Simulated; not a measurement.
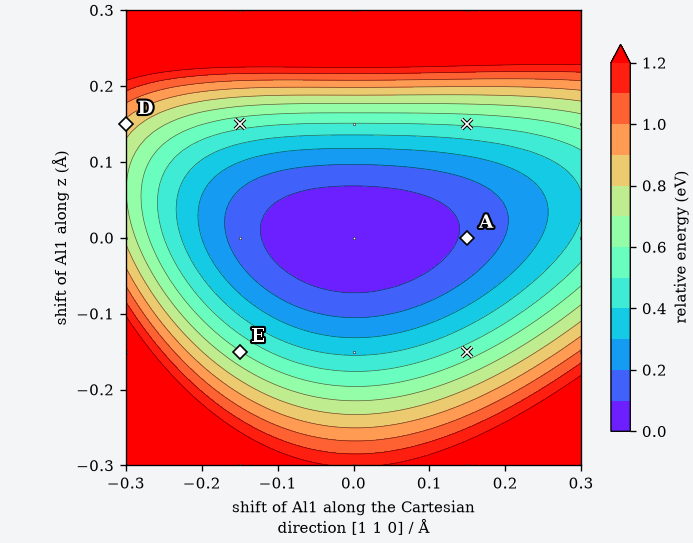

Al₂O₃ (P-3m1, No. 164; 5 atoms in the cell). Atom Al1 is moved over a plane while all other atoms and the cell stay fixed (its periodic images move with it) (x along [1 0 0], y along [1 2 0], z along [0 0 1] of the conventional cell). The first coordinate is: shift of Al1 along the Cartesian direction [1 1 0]; the second: shift of Al1 along z. The grid has 5 × 5 points. At 3 points there is no value. Points are written as (first, second). Energies: eV per cell, counted from the lowest grid point. The reference cell is the one listed in the database, not relaxed at this level. Method: DFT LDA, scalar-relativistic, plane waves, PAW. Settings: cutoff 420 eV, k-mesh 12×12×4 in the order of the run's cell vectors, gaussian smearing 0.05 eV, no spin polarisation.

In the figure: filled contours, crosses at grid points without a value, dots at the grid points, one colour for all values above the top of the scale, lettered points. Between grid points the surface is interpolated.

Q: Rank the lettered points by energy, lowest first.

A: A (0.12 eV), E (0.61 eV), D (0.87 eV).
